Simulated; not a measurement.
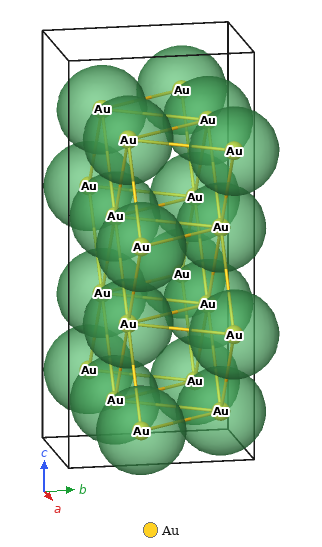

Figure. Au. Isosurface of the valence charge density (pseudo) at 0.5 e/Å³ (green), seen slightly off an axis. Sticks mark near contacts.

Space group Cmme; a cell that goes back to a database of computed crystals (as listed there, or changed since), not necessarily the ambient phase; computed pressure about −7 GPa in this cell.

Computed with DFT r2SCAN, scalar-relativistic, plane waves, PAW.

How is the density connected at this value?

At this value the density breaks into separate islands; it holds about 85 % of the electrons treated as valence (semicore included). It bridges none of the near contacts. It is pinched off along the sampled Au–Au (2.87 Å) contacts. On the grid the lowest density along these lines, outside the cores, is 0.29 e/Å³ (Au–Au, 2.87 Å).

Cost: the r2SCAN single point behind this (4 atoms in its input) took 16 s (wall time) on 2 threads of AMD EPYC 9R45 (Zen 5), with a peak memory of 1.1 GiB. The host was shared with other jobs. The program was a development build.
